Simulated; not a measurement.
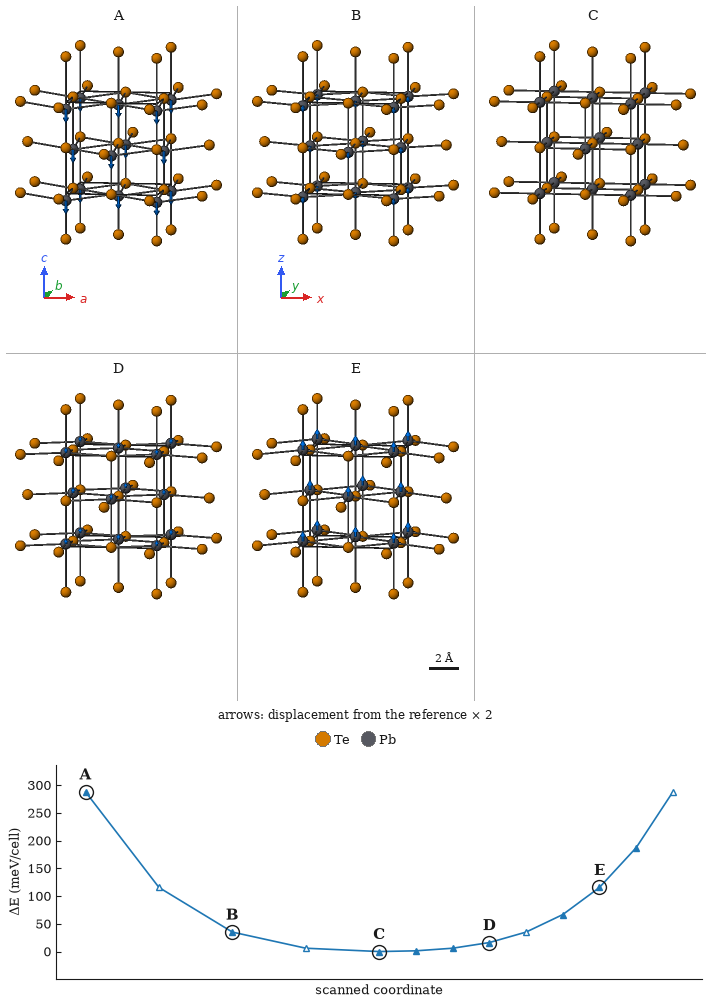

Frames of a one-coordinate scan of a crystal of TePb (Fm-3m). Hollow markers are points alike by symmetry, not computed again. A ball-and-stick model of the conventional cell (4 times the calculation's cell), seen along the b axis, with a slight tilt. Blue arrows: displacements from the reference. Lengths and directions refer to the drawn axes.

The calculation used DFT PBE, scalar-relativistic, plane waves, PAW. (plane-wave cutoff 420 eV; k-point mesh 8 × 8 × 8; occupations gaussian; smearing width 0.05 eV; no spin polarisation). Energies (free energies at the smearing named) are counted from the cell as listed in its source, which wasn't relaxed.

Q: Which coordinate changes from frame to frame?

A: The whole Pb sublattice is shifted rigidly, along Cartesian [0 0 1], all else fixed. In the frames the displacement is −0.50 Å (A), −0.25 Å (B), 0.00 Å (C), 0.1875 Å (D), 0.375 Å (E). Of the computed points the lowest is at the displacement 0.00 Å, 0.0 meV/cell. The end points stand at 287.9 meV/cell (−0.50 Å) and 287.9 meV/cell (0.50 Å). The well is symmetric. At the highest point the shortest interatomic distance is 2.73 Å, against 3.23 Å in the reference. The distortion takes the space group from Fm-3m to I4mm.

Timing: 9 of the runs behind this (PBE single point; inputs of 2 atoms) took 1.8 to 3.5 s of wall time each (median 1.9 s), on one thread of AMD EPYC 9R45 (Zen 5) or Arm Neoverse V1. Launch command: `dft run input.yaml --threads 1 --pin off --max-ram 2560MiB --backend cpu --events-out ev --progress --plain --runs-dir out`. The hosts were shared, so the times are rough. The program was a development build.
